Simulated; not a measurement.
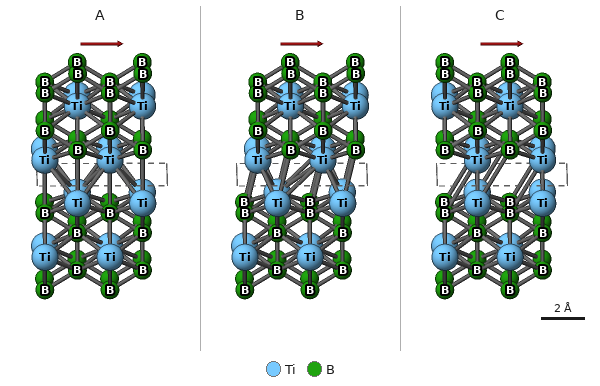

A scan of solid Ti$_{3}$B$_{4}$ (Immm): the crystal above a cut along the (0 0 1) plane of the conventional cell (between a plane of Ti below and one of Ti above, 1.78 Å apart) is slid rigidly by fractions of an in-plane lattice vector 3.04 Å long (a generalised stacking fault). One cut stands in each cell, which starts 13.7 Å high; nothing is relaxed, and the dashed outline marks the cut, the arrow on top the direction of slip. The picture is a ball-and-stick view of the layers on both sides of the cut, seen from the side, nearly along the cut plane.

All numbers below come from DFT PBE, scalar-relativistic, plane waves, PAW. (plane-wave cutoff 420 eV; k-point mesh 13 × 12 × 3; occupations gaussian; smearing width 0.15 eV; no spin polarisation). Energies (free energies at the smearing named) are counted from the relaxed crystal.

Order these geometries by energy, lowest first.

Lowest first: A (the slip 0.00, 0 mJ/m²), B (the slip 0.20, 1299 mJ/m²), C (the slip 0.50, 3715 mJ/m²). Over the whole scan: the curve starts and ends at zero, since a full lattice vector restores the crystal. Its highest computed point is 3715 mJ/m² at slip 0.50, which the unstable stacking-fault energy of this rigid path equals or slightly exceeds. No local minimum shows among the points, so there is no metastable fault on this line. The path is symmetric about half-way. Relaxation across the fault would lower the values.

Run times: 6 of the runs behind this (PBE single point; inputs of 14 atoms) took 21 to 33 s of wall time each (median 31 s), on 2 threads of Arm Neoverse V2. Launch command: `dft run input.yaml --threads 2 --pin off --max-ram 5120MiB --backend cpu --events-out ev --progress --plain --runs-dir out`. The hosts were shared with other jobs. The program was a development build.
